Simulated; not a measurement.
**SnO: density, localisation and related maps**

```yaml
crystal:
  lattice:
    - [3.75448, -3.75448, 0.00000]
    - [3.84952, 3.84952, 0.00000]
    - [0.00000, 0.00000, 4.83600]
  atoms:
    - { symbol: Sn, position: [0.50000, 0.25000, 0.23850] }
    - { symbol: Sn, position: [0.00000, 0.75000, 0.23850] }
    - { symbol: Sn, position: [0.00000, 0.25000, 0.76150] }
    - { symbol: Sn, position: [0.50000, 0.75000, 0.76150] }
    - { symbol: O, position: [0.75000, 0.00000, 0.00000] }
    - { symbol: O, position: [0.25000, 0.50000, 0.00000] }
    - { symbol: O, position: [0.25000, 0.00000, 0.00000] }
    - { symbol: O, position: [0.75000, 0.50000, 0.00000] }
```

Space group Cmme; changed on purpose from its base cell (strain +0.0250 x Voigt [0, 0, 0, 0, 0, 1], atoms carried along).

Theory: DFT PBEsol, scalar-relativistic, plane waves, PAW.

In a PAW calculation such maps are meaningful between the atoms, not at the nuclei.

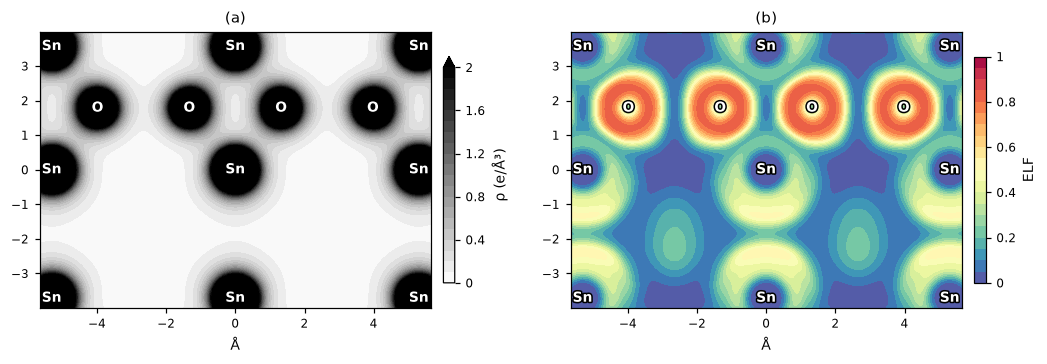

Figure 1. (a) valence charge density (pseudo); (b) ELF on the (011) plane of the conventional cell.

Q: What do the fields say about this system?

A: The section cuts through Sn and O sites.
Sn–O (2.22 Å): ρ at the midpoint is about 0.48 e/Å³; the ELF peaks at about 0.85 in the valence shell of O, 0.6 Å from its nucleus, and is about 0.20 at the midpoint: no localised pair shows between them.
Between the atoms the lowest density in this plane is 0.02 e/Å³.

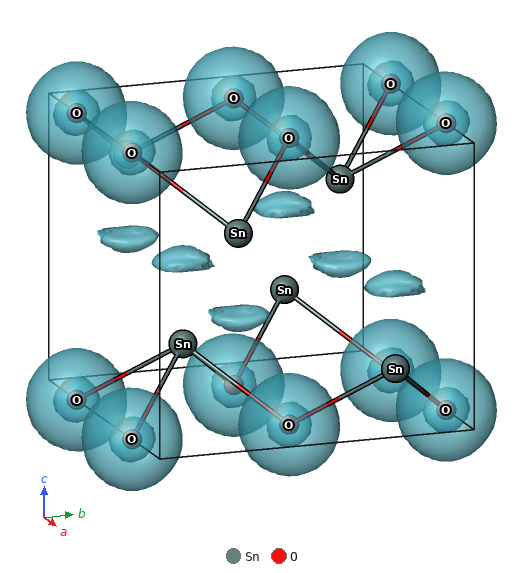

Figure 2. Isosurface of the electron localisation function at 0.7 (cyan), seen slightly off an axis. Only the valence region is drawn (cores and ρ < 0.01 e/Å³ removed). Sticks mark near contacts.

Q: Identify the bonds, lone pairs and shells in this picture.

A: The surface consists of four lobes on Sn, pointing away from the bonds (lone pairs) and four regions wrapped around O (the valence shell of each), counted in one cell of 8 atoms. Any copies at cell faces, edges or corners count once.

Q: Does the calculation make it a metal, or give it a gap?

A: It has no gap at the Fermi level at this level of theory.

Time and hardware: the PBEsol single point behind this (4 atoms in its input) took 59 s of wall time on one thread of Intel Xeon at 2.5 GHz (Skylake/Cascade Lake), with a peak memory of 0.58 GiB. The command was `dft run input.yaml --threads 1 --pin off --max-ram 2560MiB --backend cpu --events-out ev --progress --plain --runs-dir out`. The host was shared with other jobs. The program was a development build.
